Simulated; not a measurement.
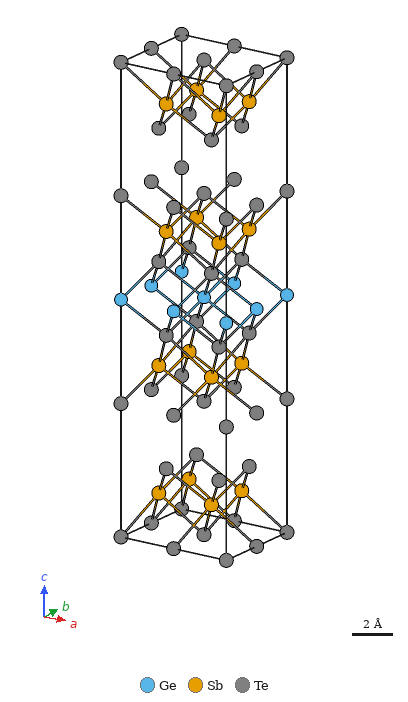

Figure 1. The structure (ball-and-stick view of the cell of the calculation, seen slightly off an axis). An atom can appear more than once, as a periodic image.

Single-point calculation of GeSb$_{4}$Te$_{7}$ (part 1 of 2)

- system: GeSb$_{4}$Te$_{7}$ (48 atoms in the cell)
- method: DFT PBE, scalar-relativistic, plane waves, PAW, no spin polarisation

The structure derives from a Materials Project entry.

## Output
```
Warning: the atoms were moved onto the symmetric positions of the space group found under crystal.symmetry.tolerance 1.0e-5 (fractional; no operation is sought that the atoms, as they stand in a round, miss by more than twice it, and no atom is moved by as much as it), and the run uses the moved positions. Before a round's move an operation carried an atom to 8.58e-6 Å from where it should land, the largest such distance. Atom 4 (counting from 0) moved farthest, by 4.95e-6 Å; the longest move in fractions of the cell, of whichever atom, is 0.04 of the tolerance, in 1 round. To run the atoms as typed, lower crystal.symmetry.tolerance until the operations that they miss are no longer found, or set crystal.symmetry.detect: false (a key that needs symmetry detection or time reversal refuses this as the deck is read). The positions used, in the order of the run's atom list: position: [0.0, 0.0, 0.5]; position: [0.0, 0.5, 0.5]; position: [0.5, 0.0, 0.5]; position: [0.5, 0.5, 0.5]; position: [0.33333333333333337, 0.16666666666666666, 0.918899]; position: [0.33333333333333337, 0.6666666666666666, 0.918899]; position: [0.8333333333333334, 0.16666666666666666, 0.918899]; position: [0.8333333333333334, 0.6666666666666666, 0.918899]; position: [0.16666666666666666, 0.33333333333333337, 0.349752]; position: [0.16666666666666666, 0.8333333333333334, 0.349752]; position: [0.6666666666666666, 0.33333333333333337, 0.349752]; position: [0.6666666666666666, 0.8333333333333334, 0.349752]; position: [0.16666666666666666, 0.33333333333333337, 0.081101]; position: [0.16666666666666666, 0.8333333333333334, 0.081101]; position: [0.6666666666666666, 0.33333333333333337, 0.081101]; position: [0.6666666666666666, 0.8333333333333334, 0.081101]; position: [0.33333333333333337, 0.16666666666666666, 0.650248]; position: [0.33333333333333337, 0.6666666666666666, 0.650248]; position: [0.8333333333333334, 0.16666666666666666, 0.650248]; position: [0.8333333333333334, 0.6666666666666666, 0.650248]; position: [0.16666666666666666, 0.33333333333333337, 0.849732]; position: [0.16666666666666666, 0.8333333333333334, 0.849732]; position: [0.6666666666666666, 0.33333333333333337, 0.849732]; position: [0.6666666666666666, 0.8333333333333334, 0.849732]; position: [0.33333333333333337, 0.16666666666666666, 0.150268]; position: [0.33333333333333337, 0.6666666666666666, 0.150268]; position: [0.8333333333333334, 0.16666666666666666, 0.150268]; position: [0.8333333333333334, 0.6666666666666666, 0.150268]; position: [0.0, 0.0, 0.718978]; position: [0.0, 0.5, 0.718978]; position: [0.5, 0.0, 0.718978]; position: [0.5, 0.5, 0.718978]; position: [0.33333333333333337, 0.16666666666666666, 0.431394]; position: [0.33333333333333337, 0.6666666666666666, 0.431394]; position: [0.8333333333333334, 0.16666666666666666, 0.431394]; position: [0.8333333333333334, 0.6666666666666666, 0.431394]; position: [0.16666666666666666, 0.33333333333333337, 0.568606]; position: [0.16666666666666666, 0.8333333333333334, 0.568606]; position: [0.6666666666666666, 0.33333333333333337, 0.568606]; position: [0.6666666666666666, 0.8333333333333334, 0.568606]; position: [0.0, 0.0, 0.0]; position: [0.0, 0.5, 0.0]; position: [0.5, 0.0, 0.0]; position: [0.5, 0.5, 0.0]; position: [0.0, 0.0, 0.281022]; position: [0.0, 0.5, 0.281022]; position: [0.5, 0.0, 0.281022]; position: [0.5, 0.5, 0.281022]; The lattice was moved too: crystal.lattice keeps the space group found at crystal.symmetry.tolerance 1.0e-5 only nearly: the operation that it misses by the most changes a squared length by the fraction 1.59e-7. The run uses the lattice that is a stretch of the typed one, with no rotation, onto the one that keeps every operation to a double's rounding (on a very oblique basis the stretch itself rounds by more); the deck's lattice vector that moved farthest moved by 3.68e-7 Å. To run the lattice as typed, set crystal.symmetry.tolerance under 2.47e-8, the least fraction by which an operation that the lattice misses changes a squared length (the same key also sets how far an atom may lie from its image, so lowering it can lose operations that the atoms keep only within it), or set crystal.symmetry.detect: false, as for the atoms. crystal.lattice made exact, in Å and degrees: [[8.578600771986727, -2.886751345129195e-7, 0.0], [-4.289300135993362, 7.42928634180287, 0.0], [0.0, 0.0, 24.637778]]. Pasted over the deck's crystal.lattice, beside positions in fractional coordinates, it runs the same cell (given as lengths and angles, that cell in the form's own orientation, a rigid turn of the misfit's size from the one run here, for which a checkpoint.post_process_only pass over this run's state can be refused: where this run relaxes nothing, give such a pass this deck's own crystal.lattice, as typed; behind a relaxation, as crystal.lattice, the state's own cell, identity.cell in its checkpoint.json), and a matrix so pasted ends this notice, except on a very skew basis of the lattice, where the rounding of the pasted numbers themselves can read as a misfit: the cell is then moved again, and that move is told again. The lattice as run is in this notice's lattice.as_run_ang field (Run.prep()["deck_notices"] in Python, the deck_notice line of an events file, deck_notices of dft run --dry-run=json, or deck_notices in record.json in the deck's checkpoint.write directory).
Engine: dft, aarch64-unknown-linux-gnu
Pseudopotentials: kind: paw
Pseudopotential: Ge, paw, valence charge 14, recommended cutoff 420 eV (normal), Ge.paw
Pseudopotential: Sb, paw, valence charge 15, recommended cutoff 420 eV (normal), Sb.paw
Pseudopotential: Te, paw, valence charge 16, recommended cutoff 420 eV (normal), Te.paw
Functional definition: PBE
  parameter kappa = 0.804
  parameter beta = 0.06672455060314922
  exchange = pbe_x(kappa = kappa, mu = beta*pi^2/3)
  correlation = pbe_c(beta = beta)
Crystal: 48 atoms, lattice volume = 1570.237 Å³
Basis set: ecut = 420 eV, 30713 PW (Γ), exchange–correlation on 120×120×360 points (8 copies of the dense FFT grid, shifted against one another)
Bands: 447, of which v1, the nominal top of the filled ones, is band 372 counted from 1 (371 counted from 0)
Symmetry: 48 space group operations
Space group: P-3m1 (ITA 164), of the structure as read, at distance tolerance 1.2e-4 Å
k-points: 3 of 9
Non-local potential: Ge, projectors of the file, l = 0: 2, l = 1: 2, l = 2: 3, l = 3: 1
Non-local potential: Sb, projectors of the file, l = 0: 2, l = 1: 2, l = 2: 2, l = 3: 2
Non-local potential: Te, projectors of the file, l = 0: 2, l = 1: 2, l = 2: 2, l = 3: 2
PAW form: soft (Blöchl's): semilocal exchange-correlation on the pseudo side does not see the compensation charge
PAW one-centre angular grid: Ge, 590 points (default); XC on 64 Gauss nodes
PAW one-centre angular grid: Sb, 590 points (default); XC on 64 Gauss nodes
PAW one-centre angular grid: Te, 590 points (default); XC on 64 Gauss nodes
Initial density: superposition of atomic densities (neutral atoms: chi_scale 0, normalization atom), corrected by the library's trained network
Initial wavefunctions: pseudopotential atomic-orbital guess
Functional: x = pbe(κ = 0.804, μ = 0.2195149727645171), c = pbe(β = 0.06672455060314922)
SCF iter   1: F=—  HF=-316376.566879 eV  |F-HF|=—  |Δ(HF+E_count)|=         —  Δρ=1.16e-3  dr2=8.98e-2  ethr=1.77e-3  ⟨swp⟩=6.0  Hψ=5069  notcnv=0  defer=39
preconditioner: auto → Resta (q_TF=auto, 2.409 Å⁻¹)  ε∞=4.5  [insulator: Δε(μ)=0.620 eV  Ē_g=8.161 eV  σ=0.050 eV  W_gap=1.00  n_scr=372 (ndim 8)  ℏωp=15.2 eV  f_vac=0.029  D(μ)=0.00/eV (n_scr^D=0)  ε∞_Penn≈4.5]
SCF iter   2: F=—  HF=-316376.542156 eV  |F-HF|=—  |Δ(HF+E_count)|=   2.47e-2  Δρ=7.65e-4  dr2=6.72e-2  ethr=1.21e-5  ⟨swp⟩=2.0  Hψ=2193  notcnv=0  defer=99
SCF iter   3: F=—  HF=-316376.540232 eV  |F-HF|=—  |Δ(HF+E_count)|=   1.92e-3  Δρ=4.79e-4  dr2=1.26e-2  ethr=9.03e-6  ⟨swp⟩=2.0  Hψ=1331  notcnv=0  defer=51
automatic band count: iteration 3 solves 431 bands in place of 447: the levels show a gap, and the empty bands left out lie too high to hold charge; the band table lists the bands solved (type scf.n_extra_bands for more)
SCF iter   4: F=—  HF=-316376.541661 eV  |F-HF|=—  |Δ(HF+E_count)|=   1.43e-3  Δρ=2.59e-4  dr2=3.14e-3  ethr=1.70e-6  ⟨swp⟩=2.0  Hψ=1330  notcnv=0  defer=51
SCF iter   5: F=—  HF=-316376.542048 eV  |F-HF|=—  |Δ(HF+E_count)|=   3.86e-4  Δρ=1.04e-4  dr2=2.41e-4  ethr=4.22e-7  ⟨swp⟩=2.0  Hψ=1367  notcnv=0  defer=51
SCF iter   6: F=—  HF=-316376.542141 eV  |F-HF|=—  |Δ(HF+E_count)|=   9.32e-5  Δρ=5.70e-5  dr2=7.02e-5  ethr=3.25e-8  ⟨swp⟩=2.0  Hψ=1529  notcnv=0  defer=51
SCF iter   7: F=—  HF=-316376.541379 eV  |F-HF|=—  |Δ(HF+E_count)|=   7.62e-4  Δρ=1.66e-5  dr2=5.81e-6  ethr=9.44e-9  ⟨swp⟩=2.0  Hψ=2361  notcnv=0  defer=54
SCF iter   8: F=—  HF=-316376.541381 eV  |F-HF|=—  |Δ(HF+E_count)|=   2.57e-6  Δρ=7.22e-6  dr2=1.27e-6  ethr=7.81e-10  ⟨swp⟩=2.0  Hψ=1829  notcnv=0  defer=54
SCF iter   9: F=-316376.541382 eV  HF=-316376.541382 eV  |F-HF|=8.57e-8  |Δ(HF+E_count)|=   6.10e-7  Δρ=2.22e-6  dr2=9.39e-8  ethr=1.34e-11  ⟨swp⟩=10.0  Hψ=6472  notcnv=0
SCF 1 converged in 9 iterations: F = -316376.541382 eV  dr2 = 9.39e-8
  greatest PAW one-centre occupation: 0.998 electrons in one spin orbital (limit 2), on the Ge atom at site 3 (counted from 0), in its partial waves of l = 2
SCF converged after 9 iterations
Free energy (F): -316376.541382 eV
Harris-Foulkes:  -316376.541382 eV  (|F-HF|=8.57e-8)
Internal energy: -316376.541382 eV  (E = F + TS)
E sigma→0 (E₀):  -316376.541382 eV
Fermi energy:    8.816667 eV
--- Per-component energies (eV) ---
  E_band       = -11004.606451
  E_kinetic    = 8776.344832
  E_local      = -77955.921742  (includes V_loc(G=0)·N_el)
  E_nonlocal   = -1254.638350
  E_hartree    = 41923.744410
  E_xc         = -5988.834504
  E_vxc        = -4699.608520  (∫ρ·V_xc dr)
  E_paw        = -211784.560414  (= ΣΔE_a)
  E_vpaw       = -19718.238163  (= ΣTr[D̂ρ^β])
  E_aug_tail   = -0.003691  (compensation charges beyond the density's cutoff)
  E_ewald      = -70092.671923
  E_smearing   = -0.000000  (= −TS)
  E_closure    = -0.000000  (closes the sum)
  Σ components = -316376.541382   (vs F -316376.541382, Δ=0.00e0)
--- Forces (eV/Å), atoms counted from 1 ---
  atom   1  Ge     0.00000000     0.00000000     0.00000000
  atom   2  Ge     0.00000000     0.00000000    -0.00000000
  atom   3  Ge     0.00000000    -0.00000000     0.00000000
  atom   4  Ge     0.00000000    -0.00000000    -0.00000000
  atom   5  Sb    -0.00000000     0.00000000     0.08720655
  atom   6  Sb    -0.00000000     0.00000000     0.08720655
  atom   7  Sb    -0.00000000    -0.00000000     0.08720655
  atom   8  Sb    -0.00000000     0.00000000     0.08720655
  atom   9  Sb     0.00000000    -0.00000000     0.04296412
  atom  10  Sb     0.00000000    -0.00000000     0.04296412
  atom  11  Sb     0.00000000    -0.00000000     0.04296412
  atom  12  Sb     0.00000000    -0.00000000     0.04296412
  atom  13  Sb     0.00000000    -0.00000000    -0.08720655
  atom  14  Sb     0.00000000    -0.00000000    -0.08720655
  atom  15  Sb     0.00000000    -0.00000000    -0.08720655
  atom  16  Sb     0.00000000    -0.00000000    -0.08720655
  atom  17  Sb    -0.00000000     0.00000000    -0.04296412
  atom  18  Sb    -0.00000000     0.00000000    -0.04296412
  atom  19  Sb    -0.00000000     0.00000000    -0.04296412
  atom  20  Sb    -0.00000000     0.00000000    -0.04296412
  atom  21  Te     0.00000000    -0.00000000    -0.11879798
  atom  22  Te     0.00000000    -0.00000000    -0.11879798
  atom  23  Te     0.00000000    -0.00000000    -0.11879798
  atom  24  Te     0.00000000    -0.00000000    -0.11879798
  atom  25  Te    -0.00000000     0.00000000     0.11879798
  atom  26  Te    -0.00000000     0.00000000     0.11879798
  atom  27  Te    -0.00000000     0.00000000     0.11879798
  atom  28  Te    -0.00000000     0.00000000     0.11879798
  atom  29  Te     0.00000000     0.00000000     0.12209086
  atom  30  Te     0.00000000     0.00000000     0.12209086
  atom  31  Te     0.00000000     0.00000000     0.12209086
  atom  32  Te     0.00000000     0.00000000     0.12209086
  atom  33  Te     0.00000000     0.00000000     0.02020344
  atom  34  Te     0.00000000    -0.00000000     0.02020344
  atom  35  Te     0.00000000    -0.00000000     0.02020344
  atom  36  Te     0.00000000     0.00000000     0.02020344
  atom  37  Te     0.00000000     0.00000000    -0.02020344
  atom  38  Te     0.00000000    -0.00000000    -0.02020344
  atom  39  Te    -0.00000000    -0.00000000    -0.02020344
  atom  40  Te    -0.00000000    -0.00000000    -0.02020344
  atom  41  Te    -0.00000000     0.00000000    -0.00000000
  atom  42  Te    -0.00000000     0.00000000    -0.00000000
  atom  43  Te    -0.00000000     0.00000000     0.00000000
  atom  44  Te    -0.00000000     0.00000000    -0.00000000
  atom  45  Te    -0.00000000    -0.00000000    -0.12209086
  atom  46  Te    -0.00000000    -0.00000000    -0.12209086
  atom  47  Te    -0.00000000    -0.00000000    -0.12209086
  atom  48  Te    -0.00000000    -0.00000000    -0.12209086
  max |Σ_I F_I| component: 8.33e-17 eV/Å
--- Band table (eV) ---
```

Time and hardware: the run behind this (48 atoms in its input) took 25 s (wall time) on 8 threads of Arm Neoverse V2, with a peak memory of 8.7 GiB. The host was shared with other jobs. The program was a development build.
